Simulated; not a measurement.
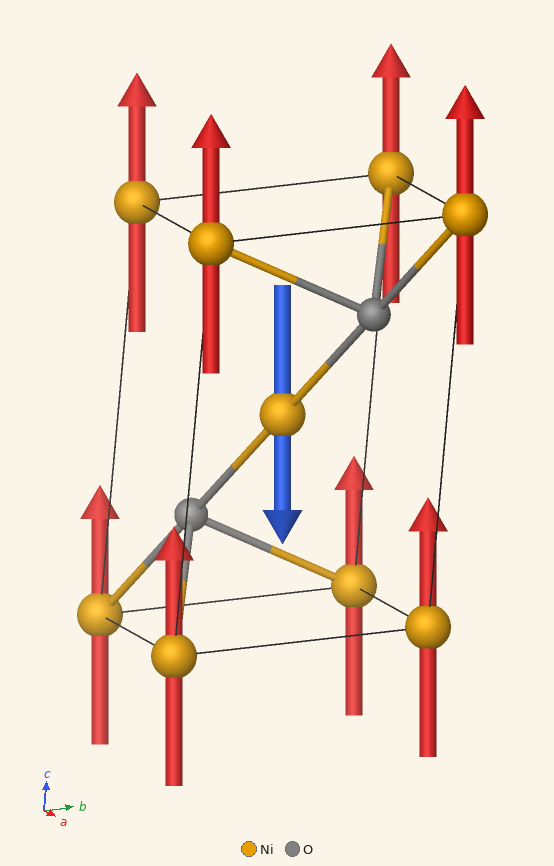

Structure drawing (ball-and-stick), viewed slightly off an axis. The wireframe shows the cell (the run's own, in a reduced setting). Arrows are the site magnetic moments above 0.25 μB (those induced on non-metal atoms are left out); longer means larger, and red and blue are up and down (without spin-orbit coupling the axis itself is arbitrary).

This is the state reached for NiO. The numbers come from DFT PBE+U, scalar-relativistic, plane waves, PAW, using plane waves up to 420 eV, k-points about 0.26 Å⁻¹ apart, Gaussian smearing of 0.05 eV, U_eff = 6.20 eV on Ni d, collinear spins.

Question: Which kind of magnetic order is this?

Answer: Antiferromagnetic (within this cell). Site moments: 1 Ni +1.7 μB and 1 Ni −1.7 μB. The net spin moment of the whole cell is 0.0 μB.

The starting point was a structure as deposited in the Crystallography Open Database. The cell was then strained or its atoms displaced on purpose. It was relaxed at fixed volume with DFT PBE+U, scalar-relativistic, plane waves, PAW.

Cost: the PBE+U fixed-volume relaxation behind this (4 atoms in its input) took 6.4 s of wall time on 4 threads of Arm Neoverse V2, with a peak memory of 0.45 GiB. The host was shared, so the time is rough. The program was a development build.
